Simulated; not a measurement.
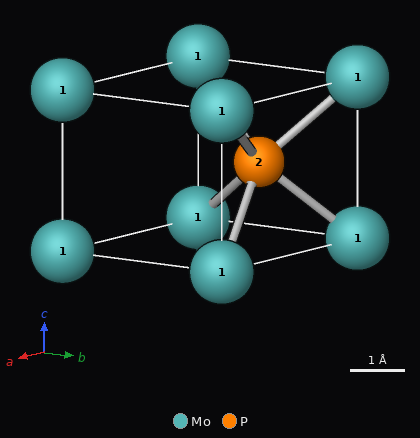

*The structure as given in the input (ball-and-stick view of the cell of the calculation, seen at an oblique angle; atoms are numbered from 1 in the order of the input).*

Near neighbours in the crystal (not all of them lie inside the picture): Mo has 6 P at 2.45 Å; P has 6 Mo at 2.45 Å.

Geometry relaxation, with input and output: MoP

- system: MoP (2 atoms in the cell)
- method: DFT PBE, scalar-relativistic, plane waves, PAW, no spin polarisation

The structure derives from an entry of the Crystallography Open Database. Figures and captions count atoms from 1; the log counts them from 0 in places.

Log
```
Engine: dft, aarch64-unknown-linux-gnu
Pseudopotentials: kind: paw
Pseudopotential: Mo, paw, valence charge 14, recommended cutoff 420 eV (normal), Mo.paw
Pseudopotential: P, paw, valence charge 5, recommended cutoff 420 eV (normal), P.paw
Functional definition: PBE
  parameter kappa = 0.804
  parameter beta = 0.06672455060314922
  exchange = pbe_x(kappa = kappa, mu = beta*pi^2/3)
  correlation = pbe_c(beta = beta)
Crystal: 2 atoms, lattice volume = 28.706 Å³
Basis set: ecut = 420 eV, 551 PW (Γ), exchange–correlation on 48×48×48 points (8 copies of the dense FFT grid, shifted against one another)
Bands: 14, of which v1, the nominal top of the filled ones, is band 10 counted from 1 (9 counted from 0)
Symmetry: 12 space group operations
Space group: P-6m2 (ITA 187), of the structure as read, at distance tolerance 3.1e-5 Å
k-points: 296 of 4536 (time reversal used)
Non-local potential: Mo, projectors of the file, l = 0: 3, l = 1: 2, l = 2: 2, l = 3: 1
Non-local potential: P, projectors of the file, l = 0: 2, l = 1: 2, l = 2: 2
PAW form: soft (Blöchl's): semilocal exchange-correlation on the pseudo side does not see the compensation charge
PAW one-centre angular grid: Mo, 590 points (default); XC on 64 Gauss nodes
PAW one-centre angular grid: P, 110 points (default); XC on 64 Gauss nodes
Initial density: superposition of atomic densities (neutral atoms: chi_scale 0, normalization atom), corrected by the library's trained network
Initial wavefunctions: pseudopotential atomic-orbital guess
Functional: x = pbe(κ = 0.804, μ = 0.2195149727645171), c = pbe(β = 0.06672455060314922)
SCF iter   1: F=—  HF=-5713.063894 eV  |F-HF|=—  |Δ(HF+E_count)|=         —  Δρ=6.77e-3  dr2=5.55e-3  ethr=1.77e-3  ⟨swp⟩=5.1  Hψ=24337  notcnv=0
preconditioner: auto → none  [metal: Δε(μ)=0.037 eV  Ē_g=8.823 eV  σ=0.100 eV  W_gap=0.20  n_scr=8 (ndim 8)  ℏωp=23.0 eV  f_vac=0.000  D(μ)=0.88/eV (n_scr^D=8)  sad-step TF]
SCF iter   2: F=—  HF=-5713.064896 eV  |F-HF|=—  |Δ(HF+E_count)|=   1.00e-3  Δρ=4.01e-3  dr2=2.38e-3  ethr=2.92e-5  ⟨swp⟩=1.1  Hψ=6541  notcnv=0
SCF iter   3: F=—  HF=-5713.065447 eV  |F-HF|=—  |Δ(HF+E_count)|=   5.52e-4  Δρ=3.10e-4  dr2=1.75e-5  ethr=1.25e-5  ⟨swp⟩=2.1  Hψ=5642  notcnv=0
SCF iter   4: F=—  HF=-5713.065447 eV  |F-HF|=—  |Δ(HF+E_count)|=   1.64e-7  Δρ=6.84e-5  dr2=7.85e-7  ethr=9.22e-8  ⟨swp⟩=2.0  Hψ=6588  notcnv=0
iter 5 did not close the SCF: its close was put off for the readings that it lacked (scf_convergence_deferred on its scf_iter line)
SCF iter   5: F=-5713.065447 eV  HF=-5713.065447 eV  |F-HF|=1.23e-9  |Δ(HF+E_count)|=   2.32e-7  Δρ=1.42e-5  dr2=4.12e-8  ethr=4.13e-9  ⟨swp⟩=2.7  Hψ=6411  notcnv=0
SCF iter   6: F=-5713.065447 eV  HF=-5713.065447 eV  |F-HF|=1.80e-10  |Δ(HF+E_count)|=   1.08e-8  Δρ=2.37e-6  dr2=1.08e-9  ethr=2.17e-10  ⟨swp⟩=6.6  Hψ=24062  notcnv=0
SCF 1 converged in 6 iterations: F = -5713.065447 eV  dr2 = 1.08e-9
  greatest PAW one-centre occupation: 0.998 electrons in one spin orbital (limit 2), on the Mo atom at site 0 (counted from 0), in its partial waves of l = 0
relax step   1: F+E_penalty+E_count = -5713.06544749 eV  Δ(F+E_penalty+E_count) = +0.000e0 eV  max|allowed force component| = 9.252e-18 eV/Å  Δτ_max = 0.0000 Å  P = +2.686 GPa  Ω = 28.706 Å³  (6 SCF iters, dr2 threshold 1.00e-7 eV, accepted)
Crystal: 2 atoms, lattice volume = 29.200 Å³
Basis set: ecut = 420 eV, 599 PW (Γ), exchange–correlation on 48×48×48 points (8 copies of the dense FFT grid, shifted against one another)
Initial density: handed on by an earlier stage of this run
Initial wavefunctions: those handed on with the density
iter 1 solved again at ethr=3.19e-6 eV; its pass at ethr=3.10e-3 eV (dr2=6.07e-4 eV) is discarded
SCF iter   1: F=—  HF=-5713.067476 eV  |F-HF|=—  |Δ(HF+E_count)|=         —  Δρ=1.53e-3  dr2=6.71e-4  ethr=3.19e-6  ⟨swp⟩=1.9  Hψ=28732  notcnv=0
preconditioner: auto → none  [metal: Δε(μ)=0.015 eV  Ē_g=8.702 eV  σ=0.100 eV  W_gap=0.09  n_scr=8 (ndim 8)  ℏωp=22.8 eV  f_vac=0.000  D(μ)=0.95/eV (n_scr^D=8)]
SCF iter   2: F=—  HF=-5713.067340 eV  |F-HF|=—  |Δ(HF+E_count)|=   1.36e-4  Δρ=6.78e-4  dr2=9.96e-5  ethr=3.19e-6  ⟨swp⟩=2.1  Hψ=5721  notcnv=0
SCF iter   3: F=—  HF=-5713.067334 eV  |F-HF|=—  |Δ(HF+E_count)|=   5.75e-6  Δρ=1.52e-4  dr2=3.92e-6  ethr=5.24e-7  ⟨swp⟩=1.8  Hψ=5381  notcnv=0
iter 4 did not close the SCF: its close was put off for the readings that it lacked (scf_convergence_deferred on its scf_iter line)
SCF iter   4: F=-5713.067334 eV  HF=-5713.067334 eV  |F-HF|=1.43e-8  |Δ(HF+E_count)|=   3.97e-7  Δρ=1.57e-5  dr2=2.83e-8  ethr=2.06e-8  ⟨swp⟩=2.1  Hψ=5769  notcnv=0
iter 5 did not close the SCF: its close was put off for the readings that it lacked (scf_convergence_deferred on its scf_iter line)
SCF iter   5: F=-5713.067334 eV  HF=-5713.067334 eV  |F-HF|=3.17e-10  |Δ(HF+E_count)|=   2.26e-8  Δρ=2.48e-6  dr2=6.45e-10  ethr=1.49e-10  ⟨swp⟩=2.3  Hψ=6455  notcnv=0
SCF iter   6: F=-5713.067334 eV  HF=-5713.067334 eV  |F-HF|=3.27e-11  |Δ(HF+E_count)|=  5.11e-10  Δρ=4.02e-7  dr2=4.33e-11  ethr=3.39e-12  ⟨swp⟩=4.2  Hψ=20036  notcnv=0
SCF 2 converged in 6 iterations: F = -5713.067334 eV  dr2 = 4.33e-11
relax step   2: F+E_penalty+E_count = -5713.06733424 eV  Δ(F+E_penalty+E_count) = -1.887e-3 eV  max|allowed force component| = 1.850e-17 eV/Å  Δτ_max = 0.0000 Å  P = -0.752 GPa  Ω = 29.200 Å³  energy of the carried Pulay correction = -1.173e-4 eV  (6 SCF iters, dr2 threshold 2.00e-7 eV, accepted)
Crystal: 2 atoms, lattice volume = 29.067 Å³
Basis set: ecut = 420 eV, 575 PW (Γ), exchange–correlation on 48×48×48 points (8 copies of the dense FFT grid, shifted against one another)
iter 1 solved again at ethr=7.08e-7 eV; its pass at ethr=3.10e-3 eV (dr2=1.35e-4 eV) is discarded
SCF iter   1: F=—  HF=-5713.068461 eV  |F-HF|=—  |Δ(HF+E_count)|=         —  Δρ=7.33e-4  dr2=1.39e-4  ethr=7.08e-7  ⟨swp⟩=2.7  Hψ=27750  notcnv=0
preconditioner: auto → none  [metal: Δε(μ)=0.009 eV  Ē_g=8.732 eV  σ=0.100 eV  W_gap=0.05  n_scr=8 (ndim 8)  ℏωp=22.8 eV  f_vac=0.000  D(μ)=0.93/eV (n_scr^D=8)]
SCF iter   2: F=—  HF=-5713.068424 eV  |F-HF|=—  |Δ(HF+E_count)|=   3.76e-5  Δρ=2.96e-4  dr2=1.40e-5  ethr=7.08e-7  ⟨swp⟩=2.5  Hψ=6137  notcnv=0
SCF iter   3: F=—  HF=-5713.068423 eV  |F-HF|=—  |Δ(HF+E_count)|=   5.94e-7  Δρ=8.44e-5  dr2=9.84e-7  ethr=7.35e-8  ⟨swp⟩=1.1  Hψ=4285  notcnv=0
iter 4 did not close the SCF: its close was put off for the readings that it lacked (scf_convergence_deferred on its scf_iter line)
SCF iter   4: F=-5713.068423 eV  HF=-5713.068423 eV  |F-HF|=9.00e-10  |Δ(HF+E_count)|=   1.01e-7  Δρ=5.95e-6  dr2=4.14e-9  ethr=5.18e-9  ⟨swp⟩=1.6  Hψ=5080  notcnv=0
iter 5 did not close the SCF: its close was put off for the readings that it lacked (scf_convergence_deferred on its scf_iter line)
SCF iter   5: F=-5713.068423 eV  HF=-5713.068423 eV  |F-HF|=5.46e-12  |Δ(HF+E_count)|=   2.55e-9  Δρ=7.22e-7  dr2=6.89e-11  ethr=2.18e-11  ⟨swp⟩=2.1  Hψ=6459  notcnv=0
SCF iter   6: F=-5713.068423 eV  HF=-5713.068423 eV  |F-HF|=0.00e0  |Δ(HF+E_count)|=  2.73e-11  Δρ=9.94e-8  dr2=2.06e-12  ethr=1.00e-12  ⟨swp⟩=4.0  Hψ=19015  notcnv=0
SCF 3 converged in 6 iterations: F = -5713.068423 eV  dr2 = 2.06e-12
relax step   3: F+E_penalty+E_count = -5713.06842342 eV  Δ(F+E_penalty+E_count) = -1.089e-3 eV  max|allowed force component| = 2.776e-17 eV/Å  Δτ_max = 0.0000 Å  P = -0.011 GPa  Ω = 29.067 Å³  energy of the carried Pulay correction = -8.794e-5 eV  (6 SCF iters, dr2 threshold 2.00e-7 eV, accepted)
Initial wavefunctions: pseudopotential atomic-orbital guess (no wavefunctions were taken with the density)
iter 1 solved again at ethr=2.41e-8 eV; its pass at ethr=3.10e-3 eV (dr2=4.58e-6 eV) is discarded
SCF iter   1: F=—  HF=-5713.068510 eV  |F-HF|=—  |Δ(HF+E_count)|=         —  Δρ=6.47e-5  dr2=4.26e-8  ethr=2.41e-8  ⟨swp⟩=3.1  Hψ=36672  notcnv=0
preconditioner: auto → none  [metal: Δε(μ)=0.009 eV  Ē_g=8.731 eV  σ=0.100 eV  W_gap=0.05  n_scr=8 (ndim 8)  ℏωp=22.8 eV  f_vac=0.000  D(μ)=0.93/eV (n_scr^D=8)]
SCF iter   2: F=—  HF=-5713.068513 eV  |F-HF|=—  |Δ(HF+E_count)|=   2.32e-6  Δρ=3.22e-5  dr2=9.58e-9  ethr=2.24e-10  ⟨swp⟩=1.9  Hψ=5532  notcnv=0
SCF iter   3: F=—  HF=-5713.068513 eV  |F-HF|=—  |Δ(HF+E_count)|=   8.10e-7  Δρ=1.64e-6  dr2=1.44e-10  ethr=5.04e-11  ⟨swp⟩=2.0  Hψ=6960  notcnv=0
iter 4 did not close the SCF: its close was put off for the readings that it lacked (scf_convergence_deferred on its scf_iter line)
SCF iter   4: F=-5713.068513 eV  HF=-5713.068513 eV  |F-HF|=3.09e-11  |Δ(HF+E_count)|=   1.84e-9  Δρ=2.62e-7  dr2=5.14e-12  ethr=1.00e-12  ⟨swp⟩=2.9  Hψ=6805  notcnv=0
iter 5 did not close the SCF: its close was put off for the readings that it lacked (scf_convergence_deferred on its scf_iter line)
SCF iter   5: F=-5713.068513 eV  HF=-5713.068513 eV  |F-HF|=1.82e-12  |Δ(HF+E_count)|=  3.27e-11  Δρ=2.30e-8  dr2=1.05e-13  ethr=1.00e-12  ⟨swp⟩=1.0  Hψ=4144  notcnv=0
iter 6 did not close the SCF: its close was put off for the readings that it lacked (scf_convergence_deferred on its scf_iter line)
SCF iter   6: F=-5713.068513 eV  HF=-5713.068513 eV  |F-HF|=9.09e-13  |Δ(HF+E_count)|=  9.09e-13  Δρ=4.43e-9  dr2=2.81e-15  ethr=1.00e-12  ⟨swp⟩=1.0  Hψ=4144  notcnv=0
iter 7 did not close the SCF: its close was put off for the readings that it lacked (scf_convergence_deferred on its scf_iter line)
SCF iter   7: F=-5713.068513 eV  HF=-5713.068513 eV  |F-HF|=9.09e-13  |Δ(HF+E_count)|=    0.00e0  Δρ=1.02e-9  dr2=1.76e-16  ethr=1.00e-12  ⟨swp⟩=1.0  Hψ=4144  notcnv=0
SCF iter   8: F=-5713.068513 eV  HF=-5713.068513 eV  |F-HF|=1.82e-12  |Δ(HF+E_count)|=  1.82e-12  Δρ=2.16e-10  dr2=4.11e-18  ethr=1.00e-12  ⟨swp⟩=2.0  Hψ=10516  notcnv=0
SCF 4 converged in 8 iterations: F = -5713.068513 eV  dr2 = 4.11e-18
relax step   4: F+E_penalty+E_count = -5713.06851348 eV  Δ(F+E_penalty+E_count) = -9.006e-5 eV  max|allowed force component| = 1.850e-17 eV/Å  Δτ_max = 0.0000 Å  P = -0.010 GPa  Ω = 29.067 Å³  stress off target by 2.63e-2 GPa  SCF on the basis re-selected at this cell (its energy is not comparable with the rows above)  (8 SCF iters)
```

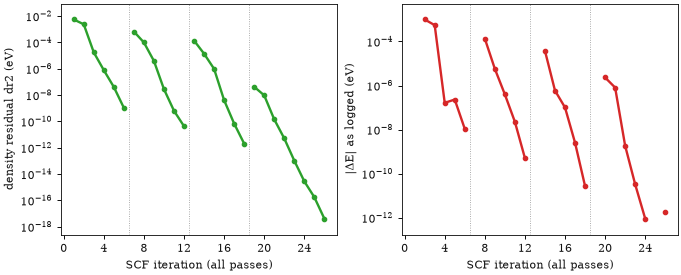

*Convergence of the self-consistent field: density residual dr2 and size of the energy change against the SCF iteration. The dotted lines part the SCF passes of the relaxation: geometry steps, rejected trials and re-solves on a re-selected basis.*

The passes take 6, 6, 6 and 8 iterations.

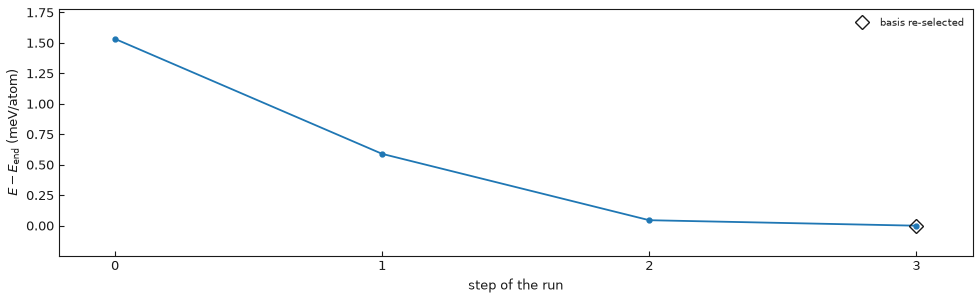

*Progress of the relaxation, step by step (the first geometry is step 0 here and step 1 in the log).*

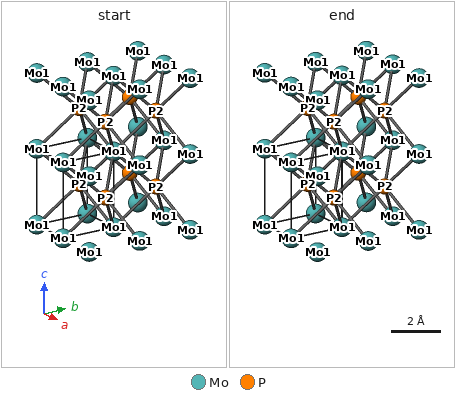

*Before (left) and after (right) the relaxation, at one scale (ball-and-stick view of the cell of the calculation, repeated 2 × 2 × 2, seen slightly off an axis).*

The energy falls by 1.5 meV per atom in 2 geometry steps. All forces vanish by symmetry, so only the cell relaxes. The pressure goes from 2.69 to −0.01 GPa. The atoms keep their places relative to the cell (all moves are under 0.005 Å). The volume changes by +1.3 %, with a = b 3.223 → 3.241 Å (+0.6 %), c 3.191 → 3.195 Å (+0.1 %). Among the contacts that change: Mo1–P2 2.451 → 2.460 Å. The space group stays P-6m2 (No. 187). A last SCF at the same geometry on a re-selected plane-wave basis shifts the energy by next to nothing (0.0 meV per atom). (Atoms are counted from 1 in the order of the input.)

```
basis re-selected at this cell: Δ(F+E_penalty+E_count) = -9.006e-5 eV, ΔP = +0.001 GPa vs the last step (what re-selecting the basis moved, of the pressure what is left beyond the Pulay correction that the steps carried, after the strain that the cell walked since its last selection, with what the two solves' SCF thresholds leave and, on support functions, any second-order correction that the steps lacked; it is no measure of the basis error at this ecutwfc). This SCF's stress stands 2.63e-2 GPa from its target on what of the cell is left free (relax.cell.stress_tol is 5.00e-2 GPa) and its largest allowed force component is 1.85e-17 eV/Å (relax.f_tol is 5.00e-3 eV/Å): within both
SCF converged after 8 iterations
Free energy (F): -5713.068513 eV
Harris-Foulkes:  -5713.068513 eV  (|F-HF|=1.82e-12)
Internal energy: -5713.063877 eV  (E = F + TS)
E sigma→0 (E₀):  -5713.066195 eV
Entropy (-TS):   -0.004636 eV (-2.318 meV/atom)
Fermi energy:    16.981922 eV
--- Per-component energies (eV) ---
  E_band       = -67.060811
  E_kinetic    = 516.616020
  E_local      = -1034.986363  (includes V_loc(G=0)·N_el)
  E_nonlocal   = 176.229880
  E_hartree    = 359.784671
  E_xc         = -247.238584
  E_vxc        = -292.863332  (∫ρ·V_xc dr)
  E_paw        = -3770.775204  (= ΣΔE_a)
  E_vpaw       = -151.626412  (= ΣTr[D̂ρ^β])
  E_aug_tail   = 0.000053  (compensation charges beyond the density's cutoff)
  E_ewald      = -1712.694351
  E_smearing   = -0.004636  (= −TS)
  E_closure    = -0.000000  (closes the sum)
  Σ components = -5713.068513   (vs F -5713.068513, Δ=0.00e0)
--- Forces (eV/Å), atoms counted from 1 ---
  atom   1  Mo    -0.00000000    -0.00000000    -0.00000000
  atom   2  P     -0.00000000    -0.00000000    -0.00000000
  max |Σ_I F_I| component: 2.41e-16 eV/Å
--- Stress (GPa, compression-positive) ---
       -0.026319      -0.000000      -0.000000
       -0.000000      -0.026319      -0.000000
       -0.000000      -0.000000       0.022794
  P = ⅓ Tr σ = -0.0099 GPa (-0.099 kbar)
--- Band table (eV; the first three rows and the last of 296) ---
  k-point 0: bands = ["-44.2019", "-18.3412", "-18.1499", "-18.1499", "3.1650", "12.9054", "13.7178", "13.7178", "16.3322", "17.2736", "17.2736", "21.0739", "21.0739", "22.4788"]
  k-point 1: bands = ["-44.2009", "-18.3557", "-18.1487", "-18.1487", "3.2472", "12.8046", "13.7566", "13.7566", "16.2861", "17.0592", "17.0592", "21.2452", "21.2452", "22.5523"]
  k-point 2: bands = ["-44.1982", "-18.3961", "-18.1452", "-18.1452", "3.4879", "12.4555", "13.8676", "13.8676", "16.2808", "16.5711", "16.5711", "21.4900", "21.4900", "22.7542"]
  k-point 295: bands = ["-44.1498", "-18.5465", "-18.3487", "-18.3212", "6.2290", "10.2160", "11.3401", "13.7900", "15.7213", "18.5294", "20.2064", "21.1273", "21.2452", "21.8860"]
--- Relaxed structure (3 steps of the walk, 3 accepted, 1 SCFs on fresh bases) ---
  F+E_penalty+E_count = -5713.06851348 eV   max|allowed force component| = 1.850e-17 eV/Å   (the final SCF, on the basis selected at the relaxed cell)
  cell:  # Å, volume = 29.0671 Å³
    - [3.241043107152666, 2.902915592612486e-11, 0.0]
    - [-1.620521553601473, 2.806825665540145, 0.0]
    - [0.0, 0.0, 3.1952266618558394]
  atoms:
    - { symbol: Mo, position: [6.162975822039155e-33, -3.700743415524893e-17, 0.0] }
    - { symbol: P, position: [0.3333333333333333, 0.6666666666666665, 0.5] }
```

Trajectory as extended XYZ (Å, eV, eV/Å), 4 frames, from step=1 to step=4
```
2
Lattice="3.2230 0.0000 0.0000 -1.6115 2.7912 0.0000 0.0000 0.0000 3.1910" Properties=species:S:1:pos:R:3:forces:R:3 step=1 energy=-5713.06545 pressure_GPa=2.69
Mo    0.0000    0.0000    0.0000    0.0000   0.0000   0.0000
P     0.0000    1.8608    1.5955    0.0000   0.0000   0.0000
2
Lattice="3.2536 0.0000 0.0000 -1.6268 2.8177 0.0000 0.0000 0.0000 3.1851" Properties=species:S:1:pos:R:3:forces:R:3 step=2 energy=-5713.06733 pressure_GPa=-0.75
Mo    0.0000    0.0000    0.0000    0.0000   0.0000   0.0000
P     0.0000    1.8785    1.5926    0.0000   0.0000   0.0000
2
Lattice="3.2410 0.0000 0.0000 -1.6205 2.8068 0.0000 0.0000 0.0000 3.1952" Properties=species:S:1:pos:R:3:forces:R:3 step=3 energy=-5713.06842 pressure_GPa=-0.01
Mo    0.0000    0.0000    0.0000    0.0000   0.0000   0.0000
P     0.0000    1.8712    1.5976    0.0000   0.0000   0.0000
2
Lattice="3.2410 0.0000 0.0000 -1.6205 2.8068 0.0000 0.0000 0.0000 3.1952" Properties=species:S:1:pos:R:3:forces:R:3 step=4 energy=-5713.06851 pressure_GPa=-0.01
Mo    0.0000    0.0000    0.0000    0.0000   0.0000   0.0000
P     0.0000    1.8712    1.5976    0.0000   0.0000   0.0000
```

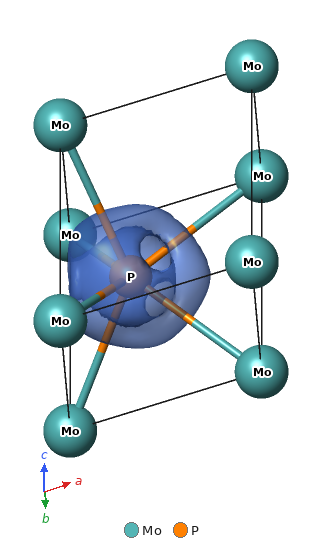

*Isosurface of the ELF at 0.7 (blue), seen at an oblique angle. Only the valence region is drawn (cores and ρ < 0.01 e/Å³ removed). Sticks mark near contacts. The outline is the cell set on symmetry axes.*

Profiles from the grid: Mo–P (2.46 Å): the ELF is about 0.45 at the midpoint. Core electrons are frozen (PAW), so the fields are smoothed inside the atomic spheres.

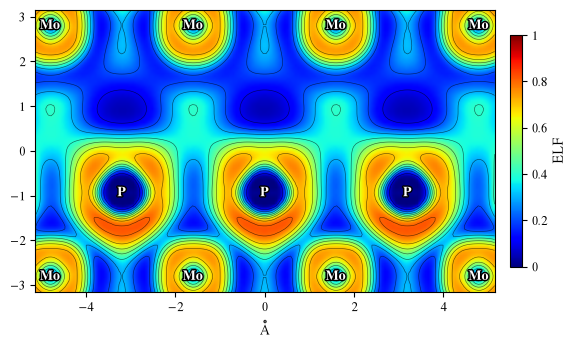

*ELF on the (110) plane of the conventional cell.*

The section cuts through Mo and P sites. Mo–P (2.46 Å): the ELF is about 0.45 at the midpoint. The strong features right at Mo lie inside the PAW spheres (semicore, d or f shells) and say nothing about bonding.

The run was set up as follows.

Input
```yaml
crystal:
  lattice:
    - [3.2230000535, 0.0, 0.0]
    - [-1.6115000268, 2.7911999227, 0.0]
    - [0.0, 0.0, 3.191]
  atoms:
    - { symbol: Mo, position: [0.0, 0.0, 0.0] }
    - { symbol: P, position: [0.3333333333, 0.6666666667, 0.5] }
basis:
  ecutwfc: 420
kpoints:
  mp_grid: { grid: [18, 18, 14] }
hamiltonian:
  xc: pbe
scf:
  occupations: { method: gaussian, width: 0.1 }
output:
  forces: true
  stress: true
  eigenvalues: true
  write_density: true
  write_potential: true
  elf: true
  volumetric_format: npy
relax:
  adjacent_minimum: "off"
  f_tol: 0.005
  max_steps: 80
  cell: { stress_tol: 0.05 }
```

Run as:
```bash
dft run input.yaml --threads 1 --pin off --max-ram 2560MiB --backend cpu --events-out ev --progress --plain --runs-dir out
```

Results in brief

- outcome: converged
- space group (tolerance 0.01 Å): P-6m2 (187)
- electrons treated: 19
- free energy: −5713.0685 eV
- Fermi energy: 16.982 eV
- gap on the k-point mesh: none (metallic)
- pressure: −0.01 GPa
- final volume: 29.07 Å³
- largest force (length of the vector) at the end: under 0.001 eV/Å
- final cell: a = 3.241 Å, b = 3.241 Å, c = 3.195 Å, α = 90.00°, β = 90.00°, γ = 120.00°
- hardware: 1 thread of Arm Neoverse V2, 24 GiB of memory available, shared host
- wall time: 43 s
- peak memory: 0.44 GiB
